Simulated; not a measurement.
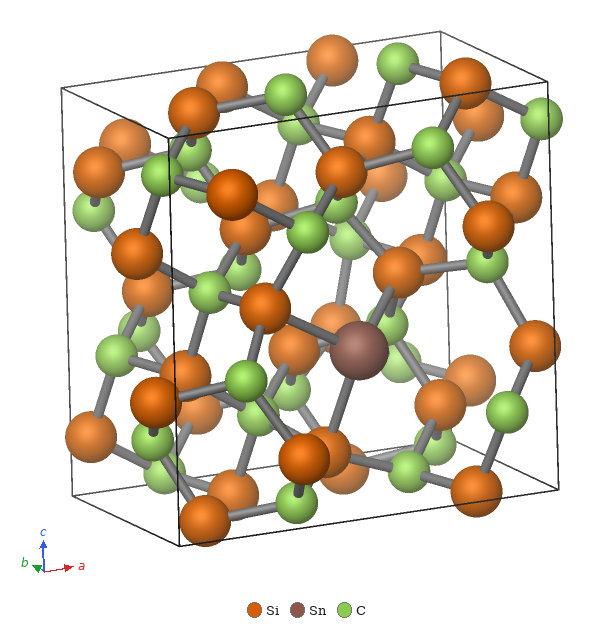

The crystal in a ball-and-stick representation, seen slightly off an axis. The simulation cell is drawn as a box. Cell: a = 7.999 Å, b = 7.999 Å, c = 7.999 Å, α = 84.05°, β = 84.05°, γ = 84.05°.

This is Si24SnC23. The lattice is rhombohedral (trigonal R) and the space group R3 (No. 146). The cell comprises 1 formula unit: 24 Si, 1 Sn, 23 C. Around each Sn lie four Si in a tetrahedral arrangement at about 2.3 Å. The C atoms are each bonded to four Si in a distorted tetrahedral arrangement at about 1.9 Å. Counting atoms within bonding range gives coordination numbers of Si 4. The bonds build a three-dimensional framework.

The structure was taken from a structure listed in the Materials Project, repeated into a supercell with a point defect put in. The atoms were relaxed in a fixed cell with DFT PBE, scalar-relativistic, plane waves, PAW.

A run of the PBE relaxation behind this (48 atoms in its input) took 82 s of wall time on 4 threads of Arm Neoverse V1, with a peak memory of 1.6 GiB. The host was shared, and the program was a development build.
